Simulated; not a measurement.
Input

```
crystal:
  lattice:
    - [4.0310588233, 0.0, 0.0]
    - [-2.0155294116, 3.4909993451, 0.0]
    - [0.0, 0.0, 4.918703036]
  atoms:
    - { symbol: "Y", position: [0.3333333333, 0.6666666667, 0.75] }
    - { symbol: "Y", position: [0.6666666667, 0.3333333333, 0.25] }
    - { symbol: "N", position: [0.3333333333, 0.6666666667, 0.25] }
    - { symbol: "N", position: [0.6666666667, 0.3333333333, 0.75] }
kpoints:
  mp_grid: { grid: [12, 12, 6] }
  band_path:
    path:
      - [0.0, 0.0, 0.0]
      - [0.5, 0.0, 0.0]
      - [0.3333333333, 0.3333333333, 0.0]
      - [0.0, 0.0, 0.5]
      - [0.5, 0.0, 0.5]
      - [0.3333333333, 0.3333333333, 0.5]
    npoints: 1
hamiltonian:
  xc: r2scan
scf:
  occupations: { method: fixed }
  n_extra_bands: 5
output:
  forces: true
  stress: true
  eigenvalues: true
  write_density: true
  write_potential: true
  elf: true
  volumetric_format: npy
```

Command:

```sh
dft run input.yaml --threads 4 --pin off --max-ram 4608MiB --backend cpu --events-out ev --progress --plain --runs-dir out
```

Below, planes, directions and counts refer to the conventional cell (a = 4.03 Å, b = 4.03 Å, c = 4.92 Å, α = 90.00°, β = 90.00°, γ = 120.00°).

Space group P6₃/mmc; a structure from a database of computed crystals, not necessarily the ambient phase; started from the database structure prototype, which need not be the ambient phase; changed on purpose from its base cell (hydrostatic strain +0.3%).

Method: DFT, r2SCAN, plane waves, PAW.

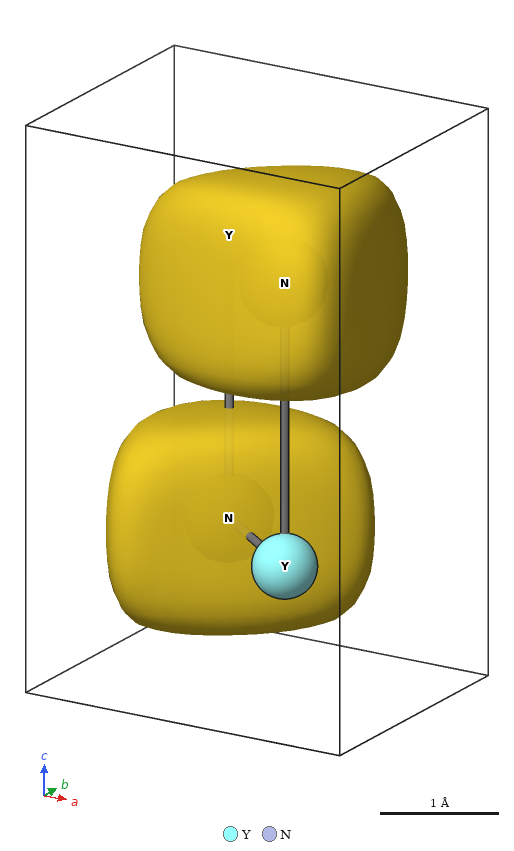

YN. Isosurface of the ELF at 0.6 (yellow), seen slightly off an axis. Only the valence region is drawn (cores and ρ < 0.01 e/Å³ removed). Sticks mark near contacts.

In a PAW calculation such maps are meaningful between the atoms, not at the nuclei.

**Describe the localisation domains.**

At this value the surface marks out two regions wrapped around N (the valence shell of each), counted in one cell of 4 atoms. Regions shared between cells count once. Along the contacts the grid gives the following. Y–N (2.33 Å): the ELF peaks at about 0.80 in the valence shell of N, 0.7 Å from its nucleus, and drops to about 0.15 between the two atoms; a closed-shell, largely ionic contact. Y–N (2.46 Å): the ELF peaks at about 0.80 in the valence shell of N, 0.7 Å from its nucleus, and drops to about 0.15 between the two atoms (a closed-shell, largely ionic contact).

Run time: the r2SCAN single point behind this (4 atoms in its input) needed 4.5 s on 4 threads of Arm Neoverse V2, with a peak memory of 0.56 GiB. The host was shared, so the time is rough. The program was a development build.
